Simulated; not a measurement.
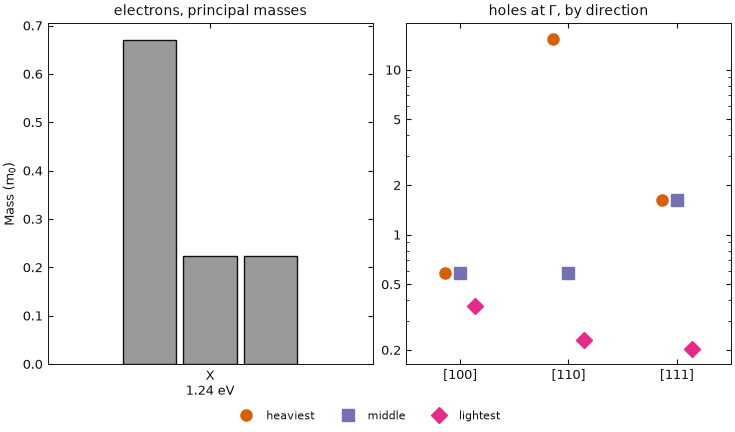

Effective masses at the band extrema of zincblende SiC, space group F-43m, 2 atoms in the primitive cell, in a cell relaxed beforehand (cubic a = 4.357 Å), in units of the free-electron mass, from finite differences of the levels. Left, the three principal masses of each conduction valley, with its energy above the valence top; right, the masses of the bands that meet at the valence top.

PBEsol, all-electron LAPW, no spin polarisation, no spin-orbit coupling, 10×10×10 k mesh.

### What are the masses of the lowest valley?

It lies at X, 1.24 eV above the valence top, with one mass of 0.671 and two of 0.223. Its 3 equivalent valleys give a density-of-states mass N^(2/3) (m1 m2 m3)^(1/3) = 0.669, and averaged over them a conductivity mass 3/(1/m1 + 1/m2 + 1/m3) = 0.286.

### How do the hole masses depend on direction?

Along [100] 0.586, 0.586 and 0.368; along [110] 15.4, 0.586 and 0.23; along [111] 1.63, 1.63 and 0.204.

LDA, GGA and most meta-GGA functionals understate gaps. Without spin-orbit coupling the bands that meet at the top aren't the heavy and light holes of experiment. An understated gap makes light masses too light.

Run time: the run behind this (2 atoms in its input) took 4.5 s of wall time on one thread of Intel Xeon Platinum 8488C (Sapphire Rapids), with a peak memory of 0.29 GiB. Launch command: `dft run input.yaml --threads 1 --pin off --max-ram 3072MiB --backend cpu --events-out ev --progress --plain --runs-dir out`. The host was shared, and the program was a development build.
